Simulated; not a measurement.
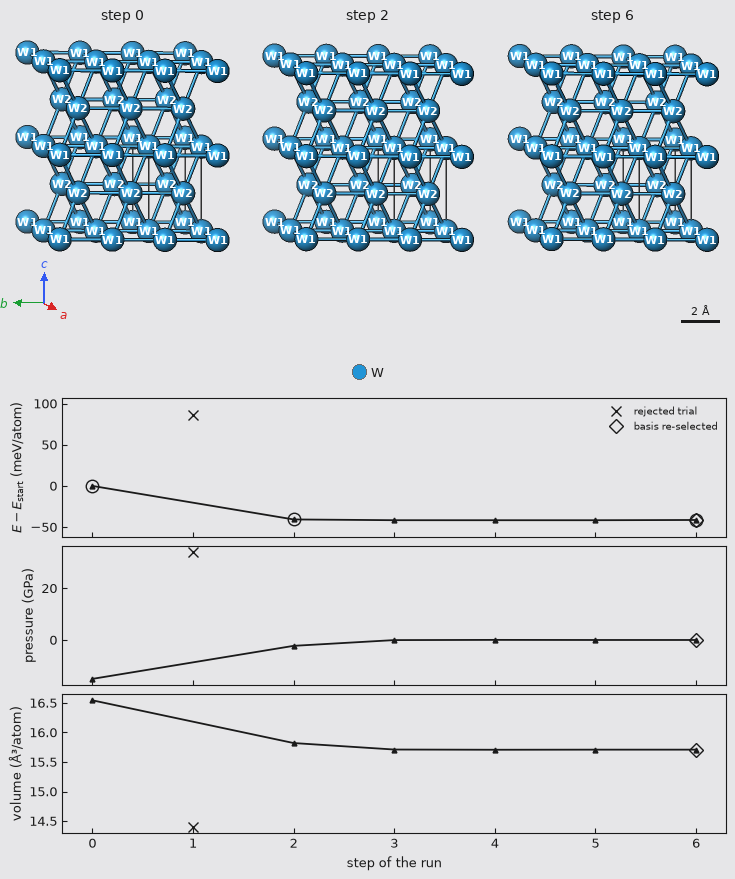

Frames of a relaxation of solid W (set up in Im-3m), marked on the history of the run. A ball-and-stick model of the reduced cell, repeated 2 × 3 × 2 with one cell outlined, seen slightly off an axis. Lengths and directions refer to the drawn axes.

The start goes back to a measured structure.

Level of theory: DFT, PAW plane waves, PBEsol, spin-orbit.

Input
```yaml
crystal:
  lattice:
    - [0.0, 3.21039908, 0.0]
    - [1.60519954, -1.60519954, 1.60519954]
    - [-3.21039908, 0.0, 3.21039908]
  atoms:
    - { symbol: W, position: [0.0, 0.0, 0.0], spin: 1, spin_axis: [-0.70711, 0.0, 0.70711] }
    - { symbol: W, position: [0.5, 0.0, 0.5], spin: 1, spin_axis: [-0.70711, 0.0, 0.70711] }
  symmetry: { tolerance: 0.0003 }
kpoints:
  mp_grid: { grid: [8, 8, 4], shift: [0, 0, 0] }
magnetization:
  noncollinear: true
  spin_orbit: true
scf:
  occupations: { method: fermi_dirac }
  lower_state_search: "off"
hamiltonian:
  pseudopotentials: { kind: paw_fr }
  xc: pbesol
basis:
  ecutwfc: 420
  fft_grid_basis: typed
relax:
  max_steps: 80
  cell: { p_target: 0.0 }
  f_tol: 0.03
output:
  forces: true
  stress: true
  eigenvalues: true
  bader: true
  populations: true
  elf: true
  write_potential: true
  volumetric_format: npy
  dos:
    e_range: [-12, 8]
    de: 0.05
    projected: { site_lists: { W: [W] } }
    method: { smearing: { sigma: 0.1, scheme: gaussian } }
checkpoint:
  read: saved_state
```

Launched with:
```bash
dft run input.yaml --threads 2 --pin off --max-ram 3584MiB --backend cpu --events-out ev --progress --plain --runs-dir out
```

Question: What happens along the run?

Answer: No atom moves by more than 0.005 Å relative to the cell. The drawn cell changes as follows: a = b 2.780 → 2.738 Å (−1.5 %), c 4.540 → 4.445 Å (−2.1 %); the volume changes by −5.1 %. Among the contacts that change: W1–W2 3.210 → 3.152 Å, W1–W2 (another image) 2.780 → 2.728 Å, W1–W1 3.210 → 3.162 Å, W1–W1 (another image) 2.780 → 2.738 Å. The space group (tolerance 0.01 Å) goes from Im-3m (No. 229) to Fmmm (No. 69). The energy falls by 41.4 meV per atom in 4 accepted moves (6 points after the start). All forces vanish by symmetry, so only the cell relaxes. The pressure goes from −15.04 to 0.00 GPa. The line search rejected the trial step at point 1 of the run, counted from 0. At 1 point the geometry stayed and the basis and grid were re-selected for the new cell (energy shift of 0.3 meV per atom at most each time). The program noted that the starting moments weren't kept. Energy changes below include the shifts from bases selected anew. From step 0 to 2: volume −4.4 %, energy −40.7 meV per atom. From step 2 to 6: volume −0.7 %, energy −0.6 meV per atom.

Time and hardware: the run behind this (2 atoms in its input) took 1.9 min on 2 threads of Arm Neoverse V1. The host was shared with other jobs. The program was a development build.
